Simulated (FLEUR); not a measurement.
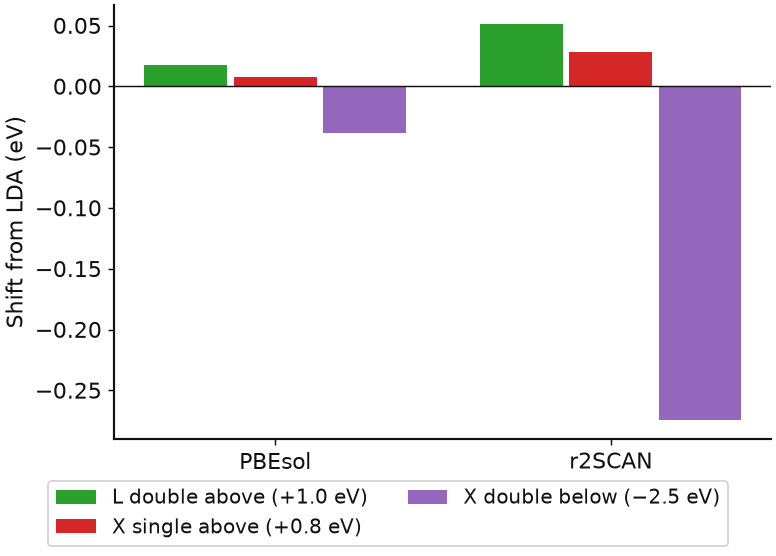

Levels near the Fermi level of rocksalt WC, space group Fm-3m, 2 atoms in the primitive cell (cubic a = 4.385 Å), a metal, by three methods on one cell, as shifts from LDA. Each level is counted from the Fermi level of its run and named by k point, degeneracy (spin aside) and side; the legend gives its LDA energy.

Which method departs most from LDA, and how?

r2SCAN: it moves L double above by +0.05 eV, X single above by +0.03 eV and X double below by −0.27 eV. At these levels the other method stays within 0.04 eV of LDA.

| method | L double above (eV) | X single above (eV) | X double below (eV) |
| --- | --- | --- | --- |
| LDA | 0.98 | 0.79 | −2.48 |
| PBEsol | 0.99 | 0.80 | −2.51 |
| r2SCAN | 1.03 | 0.82 | −2.75 |

Settings. LDA: all-electron, 10×10×10 k mesh, Fermi-Dirac smearing of 0.05 eV (FLEUR). PBEsol: all-electron, 10×10×10 k mesh, Fermi-Dirac smearing of 0.05 eV (FLEUR MaX-R8.1 (later development tree)). r2SCAN: all-electron, 10×10×10 k mesh, Fermi-Dirac smearing of 0.05 eV (FLEUR). No run carries moments or holds spin-orbit coupling.

Spin-orbit coupling is left out, which matters for W. The usual form of WC is hexagonal. r2SCAN: the meta-GGA is that of a development version, with a GGA for the radial functions and cores and without core tails. The Fermi levels are those of this mesh and smearing.

Wall-clock times with 2 atoms in the input: LDA equation of state, 38 s on one thread of Arm Neoverse V2; PBEsol single point, 48 s on one thread of Intel Xeon 6975P-C (Granite Rapids); r2SCAN equation of state, 50 s on one thread of Arm Neoverse V2. Launch command: `inpgen -f crystal.txt -profile fastHighL; fleur_MPI`. Each time covers all that its run computed. The hosts were shared with other jobs.
